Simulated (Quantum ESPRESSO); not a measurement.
## Run report: NaCrO₂, single-point calculation

System: NaCrO₂ (4 atoms in the cell).
Method: Kohn-Sham DFT of a periodic cell, PBE, SSSP 1.3 efficiency PBE, spin-polarised (Quantum ESPRESSO 7.5).

The structure derives from a Materials Project entry.

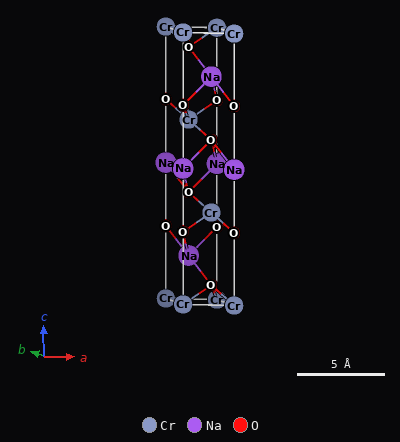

The structure as given in the input (ball-and-stick view of the cell 3 times as large as that of the calculation, set on its symmetry axes, seen slightly off an axis). An atom can appear more than once, as a periodic image.

The input
```
&CONTROL
  calculation = 'scf'
  prefix = 'pwscf'
  outdir = './tmp'
  pseudo_dir = './pseudo'
  tprnfor = .true.
  tstress = .true.
  disk_io = 'nowf'
/
&SYSTEM
  ibrav = 0
  nat = 4
  ntyp = 3
  ecutwfc = 55
  ecutrho = 440
  nbnd = 28
  occupations = 'smearing'
  smearing = 'fd'
  degauss = 0.00367493
  nspin = 2
  starting_magnetization(1) = 0.3214
  starting_magnetization(2) = 0
  starting_magnetization(3) = 0
/
&ELECTRONS
  conv_thr = 8d-10
  electron_maxstep = 120
  mixing_beta = 0.3
/
ATOMIC_SPECIES
Cr    51.9961 cr_pbe_v1.5.uspp.F.UPF
Na    22.9898 na_pbe_v1.5.uspp.F.UPF
O     15.9990 O.pbe-n-kjpaw_psl.0.1.UPF
CELL_PARAMETERS angstrom
   1.4954021916    0.8633708579    5.2541103959
  -1.4954021916    0.8633708579    5.2541103959
   0.0000000000   -1.7267417157    5.2541103959
ATOMIC_POSITIONS crystal
Cr     0.0000000000    0.0000000000    0.0000000000
Na     0.5000000000    0.5000000000    0.5000000000
O      0.7328037200    0.7328037200    0.7328037200
O      0.2671962800    0.2671962800    0.2671962800
K_POINTS automatic
10 10 10 0 0 0
```

Machine: 1 thread of Arm Neoverse V1, 112 GiB of memory available, shared host.

Command:
```bash
OMP_NUM_THREADS=1 pw.x -in pw.in > pw.out
```

The program's output
```
This program is part of the open-source Quantum ESPRESSO suite
     for quantum simulation of materials; please cite
         "P. Giannozzi et al., J. Phys.:Condens. Matter 21 395502 (2009);
         "P. Giannozzi et al., J. Phys.:Condens. Matter 29 465901 (2017);
         "P. Giannozzi et al., J. Chem. Phys. 152 154105 (2020);
          URL
     in publications or presentations arising from this work. More details at

     file O.pbe-n-kjpaw_psl.0.1.UPF: wavefunction(s)  2P renormalized
     Message from routine setup:
     using ibrav=0 with symmetry is DISCOURAGED, use correct ibrav instead

     G-vector sticks info
     --------------------
     sticks:   dense  smooth     PW     G-vecs:    dense   smooth      PW
     Sum        1981     995    333                42775    15125    2919

     Using Slab Decomposition

     bravais-lattice index     =            0
     lattice parameter (alat)  =      10.4513  a.u.
     unit-cell volume          =     274.6644 (a.u.)^3
     number of atoms/cell      =            4
     number of atomic types    =            3
     number of electrons       =        35.00
     number of Kohn-Sham states=           28
     kinetic-energy cutoff     =      55.0000  Ry
     charge density cutoff     =     440.0000  Ry
     scf convergence threshold =      8.0E-10
     mixing beta               =       0.3000
     number of iterations used =            8  plain     mixing
     Exchange-correlation= SLA  PW   PBX  PBC
                           (   1   4   3   4   0   0   0)

     celldm(1)=  10.451281  celldm(2)=   0.000000  celldm(3)=   0.000000
     celldm(4)=   0.000000  celldm(5)=   0.000000  celldm(6)=   0.000000

     crystal axes: (cart. coord. in units of alat)
               a(1) = (   0.270388   0.156109   0.950011 )
               a(2) = (  -0.270388   0.156109   0.950011 )
               a(3) = (   0.000000  -0.312217   0.950011 )

     reciprocal axes: (cart. coord. in units 2 pi/alat)
               b(1) = (  1.849195  1.067633  0.350873 )
               b(2) = ( -1.849195  1.067633  0.350873 )
               b(3) = (  0.000000 -2.135266  0.350873 )

     PseudoPot. # 1 for Cr read from file:
     cr_pbe_v1.5.uspp.F.UPF
     Pseudo is Ultrasoft + core correction, Zval = 14.0
     Generated by new atomic code, or converted to UPF format
     Using radial grid of  857 points,  6 beta functions with:
                l(1) =   0
                l(2) =   0
                l(3) =   1
                l(4) =   1
                l(5) =   2
                l(6) =   2
     Q(r) pseudized with  8 coefficients,  rinner =    0.950   0.950   0.950
                                                       0.950   0.950

     PseudoPot. # 2 for Na read from file:
     na_pbe_v1.5.uspp.F.UPF
     Pseudo is Ultrasoft, Zval =  9.0
     Generated by new atomic code, or converted to UPF format
     Using radial grid of  819 points,  5 beta functions with:
                l(1) =   0
                l(2) =   0
                l(3) =   1
                l(4) =   1
                l(5) =   2
     Q(r) pseudized with  8 coefficients,  rinner =    1.250   1.250   1.250
                                                       1.250   1.250

     PseudoPot. # 3 for O  read from file:
     O.pbe-n-kjpaw_psl.0.1.UPF
     Pseudo is Projector augmented-wave + core cor, Zval =  6.0
     Generated using "atomic" code by A. Dal Corso  v.5.0.99 svn rev. 10869
     Shape of augmentation charge: BESSEL
     Using radial grid of 1095 points,  4 beta functions with:
                l(1) =   0
                l(2) =   0
                l(3) =   1
                l(4) =   1
     Q(r) pseudized with 0 coefficients

     atomic species   valence    mass     pseudopotential
     Cr               14.00    51.99610     Cr( 1.00)
     Na                9.00    22.98980     Na( 1.00)
     O                 6.00    15.99900     O ( 1.00)

     Starting magnetic structure
     atomic species   magnetization
     Cr              0.321
     Na              0.000
     O               0.000

     12 Sym. Ops., with inversion, found

   Cartesian axes

     site n.     atom                  positions (alat units)
         1        Cr     tau(   1) = (   0.0000000   0.0000000   0.0000000  )
         2        Na     tau(   2) = (   0.0000000   0.0000000   1.4250162  )
         3        O      tau(   3) = (  -0.0000000   0.0000000   2.0885143  )
         4        O      tau(   4) = (  -0.0000000   0.0000000   0.7615180  )

     number of k points=   116  Fermi-Dirac smearing, width (Ry)=  0.0037

     Number of k-points >= 100: set verbosity='high' to print them.

     Dense  grid:    42775 G-vectors     FFT dimensions: (  72,  72,  72)

     Smooth grid:    15125 G-vectors     FFT dimensions: (  50,  50,  50)

     Check: negative core charge=   -0.000004
     Generating pointlists ...
     new r_m :   0.1504 (alat units)  1.5723 (a.u.) for type    1
     new r_m :   0.1748 (alat units)  1.8269 (a.u.) for type    2
     new r_m :   0.1504 (alat units)  1.5723 (a.u.) for type    3

     Initial potential from superposition of free atoms

     starting charge      33.9937, renormalised to      35.0000

     negative rho (up, down):  6.665E-04 3.377E-04
     Starting wfcs are   23 randomized atomic wfcs +    5 random wfcs

     Self-consistent Calculation

     iteration #  1     ecut=    55.00 Ry     beta= 0.30
     Davidson diagonalization with overlap
     ethr =  1.00E-02,  avg # of iterations =  5.5

     negative rho (up, down):  3.327E-04 9.463E-04

     total energy              =    -354.29338556 Ry
     estimated scf accuracy    <       0.95022931 Ry

     total magnetization       =     3.00 Bohr mag/cell
     absolute magnetization    =     3.13 Bohr mag/cell

     iteration #  2     ecut=    55.00 Ry     beta= 0.30
     Davidson diagonalization with overlap
     ethr =  2.71E-03,  avg # of iterations =  1.5

     negative rho (up, down):  5.630E-05 1.537E-03

     total energy              =    -354.39985407 Ry
     estimated scf accuracy    <       0.20588547 Ry

     total magnetization       =     3.00 Bohr mag/cell
     absolute magnetization    =     3.27 Bohr mag/cell

     iteration #  3     ecut=    55.00 Ry     beta= 0.30
     Davidson diagonalization with overlap
     ethr =  5.88E-04,  avg # of iterations =  4.1

     negative rho (up, down):  2.109E-06 2.759E-03

     total energy              =    -354.42619843 Ry
     estimated scf accuracy    <       0.06798025 Ry

     total magnetization       =     3.00 Bohr mag/cell
     absolute magnetization    =     3.17 Bohr mag/cell

     iteration #  4     ecut=    55.00 Ry     beta= 0.30
     Davidson diagonalization with overlap
     ethr =  1.94E-04,  avg # of iterations =  3.9

     negative rho (up, down):  0.000E+00 3.998E-03

     total energy              =    -354.43763501 Ry
     estimated scf accuracy    <       0.01299246 Ry

     total magnetization       =     3.00 Bohr mag/cell
     absolute magnetization    =     3.15 Bohr mag/cell

     iteration #  5     ecut=    55.00 Ry     beta= 0.30
     Davidson diagonalization with overlap
     ethr =  3.71E-05,  avg # of iterations =  3.3

     negative rho (up, down):  0.000E+00 4.370E-03

     total energy              =    -354.43957933 Ry
     estimated scf accuracy    <       0.00154907 Ry

     total magnetization       =     3.00 Bohr mag/cell
     absolute magnetization    =     3.10 Bohr mag/cell

     iteration #  6     ecut=    55.00 Ry     beta= 0.30
     Davidson diagonalization with overlap
     ethr =  4.43E-06,  avg # of iterations =  4.8

     negative rho (up, down):  0.000E+00 4.365E-03

     total energy              =    -354.43986123 Ry
     estimated scf accuracy    <       0.00022097 Ry

     total magnetization       =     3.00 Bohr mag/cell
     absolute magnetization    =     3.08 Bohr mag/cell

     iteration #  7     ecut=    55.00 Ry     beta= 0.30
     Davidson diagonalization with overlap
     ethr =  6.31E-07,  avg # of iterations =  2.0

     negative rho (up, down):  0.000E+00 4.329E-03

     total energy              =    -354.43994142 Ry
     estimated scf accuracy    <       0.00004637 Ry

     total magnetization       =     3.00 Bohr mag/cell
     absolute magnetization    =     3.07 Bohr mag/cell

     iteration #  8     ecut=    55.00 Ry     beta= 0.30
     Davidson diagonalization with overlap
     ethr =  1.32E-07,  avg # of iterations =  2.0

     negative rho (up, down):  0.000E+00 4.302E-03

     total energy              =    -354.43995671 Ry
     estimated scf accuracy    <       0.00002733 Ry

     total magnetization       =     3.00 Bohr mag/cell
     absolute magnetization    =     3.06 Bohr mag/cell

     iteration #  9     ecut=    55.00 Ry     beta= 0.30
     Davidson diagonalization with overlap
     ethr =  7.81E-08,  avg # of iterations =  2.0

     negative rho (up, down):  0.000E+00 4.283E-03

     total energy              =    -354.43996565 Ry
     estimated scf accuracy    <       0.00000122 Ry

     total magnetization       =     3.00 Bohr mag/cell
     absolute magnetization    =     3.06 Bohr mag/cell

     iteration # 10     ecut=    55.00 Ry     beta= 0.30
     Davidson diagonalization with overlap
     ethr =  3.48E-09,  avg # of iterations =  2.0

     negative rho (up, down):  0.000E+00 4.283E-03

     total energy              =    -354.43996736 Ry
     estimated scf accuracy    <       0.00000027 Ry

     total magnetization       =     3.00 Bohr mag/cell
     absolute magnetization    =     3.06 Bohr mag/cell

     iteration # 11     ecut=    55.00 Ry     beta= 0.30
     Davidson diagonalization with overlap
     ethr =  7.78E-10,  avg # of iterations =  2.0

     negative rho (up, down):  0.000E+00 4.282E-03

     total energy              =    -354.43996803 Ry
     estimated scf accuracy    <       0.00000014 Ry

     total magnetization       =     3.00 Bohr mag/cell
     absolute magnetization    =     3.05 Bohr mag/cell

     iteration # 12     ecut=    55.00 Ry     beta= 0.30
     Davidson diagonalization with overlap
     ethr =  3.88E-10,  avg # of iterations =  1.7

     negative rho (up, down):  0.000E+00 4.282E-03

     total energy              =    -354.43996832 Ry
     estimated scf accuracy    <       0.00000003 Ry

     total magnetization       =     3.00 Bohr mag/cell
     absolute magnetization    =     3.05 Bohr mag/cell

     iteration # 13     ecut=    55.00 Ry     beta= 0.30
     Davidson diagonalization with overlap
     ethr =  7.53E-11,  avg # of iterations =  2.0

     negative rho (up, down):  0.000E+00 4.282E-03

     total energy              =    -354.43996846 Ry
     estimated scf accuracy    <          1.6E-09 Ry

     total magnetization       =     3.00 Bohr mag/cell
     absolute magnetization    =     3.05 Bohr mag/cell

     iteration # 14     ecut=    55.00 Ry     beta= 0.30
     Davidson diagonalization with overlap
     ethr =  4.52E-12,  avg # of iterations =  2.1

     negative rho (up, down):  0.000E+00 4.282E-03

     Magnetic moment per site  (integrated on atomic sphere of radius R)
     atom   1 (R=0.150)  charge= 11.0167  magn=  2.4391
     atom   2 (R=0.175)  charge=  8.0015  magn=  0.0000
     atom   3 (R=0.150)  charge=  5.5638  magn=  0.0187
     atom   4 (R=0.150)  charge=  5.5638  magn=  0.0187

     End of self-consistent calculation

     Number of k-points >= 100: set verbosity='high' to print the bands.

     the Fermi energy is    11.2920 ev

!    total energy              =    -354.43996859 Ry
     estimated scf accuracy    <          7.0E-11 Ry
     smearing contrib. (-TS)   =      -0.00000001 Ry
     internal energy E=F+TS    =    -354.43996859 Ry

     The total energy is F=E-TS. E is the sum of the following terms:
     one-electron contribution =    -163.50261450 Ry
     hartree contribution      =      99.21814512 Ry
     xc contribution           =     -52.03391497 Ry
     ewald contribution        =    -219.09862819 Ry
     one-center paw contrib.   =     -19.02295605 Ry

     total magnetization       =     3.00 Bohr mag/cell
     absolute magnetization    =     3.05 Bohr mag/cell

     convergence has been achieved in  14 iterations

     negative rho (up, down):  0.000E+00 4.282E-03

     Forces acting on atoms (cartesian axes, Ry/au):

     atom    1 type  1   force =     0.00000000   -0.00000000    0.00000000
     atom    2 type  2   force =     0.00000000    0.00000000   -0.00000000
     atom    3 type  3   force =    -0.00000000   -0.00000000   -0.00317171
     atom    4 type  3   force =    -0.00000000   -0.00000000    0.00317171

     Total force =     0.004485     Total SCF correction =     0.000006

     Computing stress (Cartesian axis) and pressure

     negative rho (up, down):  0.000E+00 4.282E-03
          total   stress  (Ry/bohr**3)                   (kbar)     P=       45.55
   0.00031884  -0.00000000   0.00000000           46.90       -0.00        0.00
  -0.00000000   0.00031884  -0.00000000           -0.00       46.90       -0.00
  -0.00000000  -0.00000000   0.00029120           -0.00       -0.00       42.84

=------------------------------------------------------------------------------=
   JOB DONE.
=------------------------------------------------------------------------------=
```

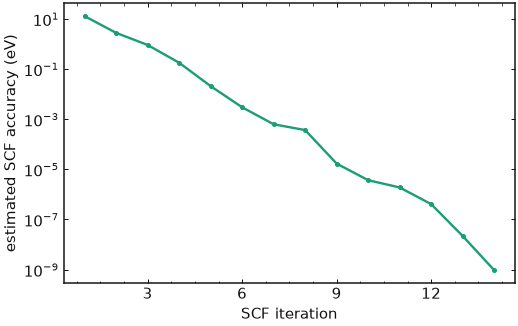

Convergence of the self-consistent field: estimated SCF accuracy against the iteration. The field takes 14 iterations in all.

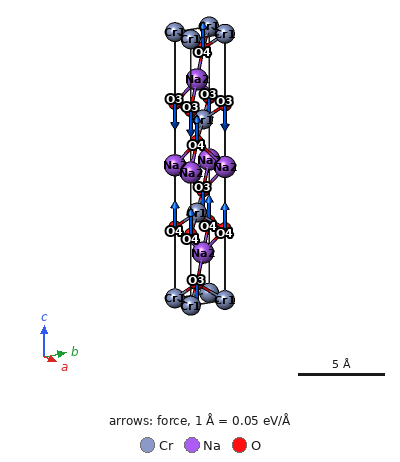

Forces on the atoms as blue arrows (ball-and-stick view of the cell 3 times as large as that of the calculation, set on its symmetry axes, seen slightly off an axis; atoms are numbered from 1 in the order of the input). The largest act on O3, O4 (0.08 eV/Å). The geometry is not a stationary point of this energy.

Results in brief

```tsv
quantity	value
outcome	converged
space group (tolerance 0.01 Å)	R-3m (166)
electrons treated	35
free energy	−4822.4014 eV
Fermi energy	11.292 eV
gap on the k-point mesh	1.34 eV
net moment of the cell	3.00 μB
integrated absolute moment	3.05 μB
pressure	4.55 GPa
largest force (length of the vector)	0.082 eV/Å
wall time	13 min
peak memory	0.42 GiB
```

Remarks

Notes on the run: negative rho. Semilocal DFT without U tends to delocalise the d electrons of such compounds and to underestimate the gap.
